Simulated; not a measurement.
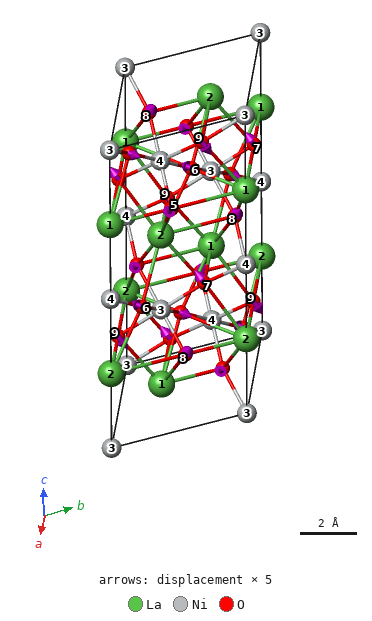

A relaxation of a crystal of LaNiO₃ (set up in C2/c). The starting structure is drawn; purple arrows show the displacements (the part carried along by the change of the cell is left out), magnified 5 times.

A ball-and-stick model of the larger cell on standard axes (3 times the calculation's cell), seen from a free direction.

Case: film's bulk on the substrate's plane, third vector and atoms relaxed.

These are results of DFT PBEsol, scalar-relativistic, plane waves, PAW, not measurements. (plane-wave cutoff 420 eV; k-point mesh 9 × 9 × 8; occupations gaussian; smearing width 0.1 eV; no spin polarisation; cell relaxed at fixed a, b, gamma; force threshold 0.01 eV/Å; at most 50 steps)

**Atoms of which element are displaced furthest, and by how much?**

Oxygen: up to 0.13 Å, against 0.01 Å for lanthanum.

**Describe the change and its energy.**

Over 6 accepted moves (8 points after the start) the energy falls by 14.5 meV per cell of the calculation. Largest force component: 0.11 eV/Å at the start, 0.00047 eV/Å at the end. The pressure goes from 0.15 to −0.14 GPa. The SCF was repeated twice at an unchanged geometry on a basis and grid sized afresh for the cell, which shifted the energy by 0.4 meV per cell of the calculation at most. The largest moves relative to the cell, 0.13 Å, are those of O atoms. By element the largest moves are O 0.13 Å, La 0.01 Å. Ni stays in place. The drawn cell changes at constant volume: a = b 5.400 → 5.418 Å (+0.3 %), c 13.063 → 13.008 Å (−0.4 %), α 90.3° → 90.8°, β 89.7° → 89.2°, γ 120.6° → 120.8°. Near-neighbour distances that change, for instance: La–O 2.687 → 2.814 Å, La–O 2.692 → 2.569 Å, La–O 2.417 → 2.514 Å, La–O 2.936 → 2.839 Å. Bond angles that change, for instance: Ni–O–Ni 164.5° → 170.7°, La–O–La 180.0° → 174.8°, La–O–La 168.9° → 173.5°. The space group stays C2/c (No. 15). Cost: 3.4 min on 8 threads of Arm Neoverse N1, with other jobs on the host, peak memory 1.3 GiB.
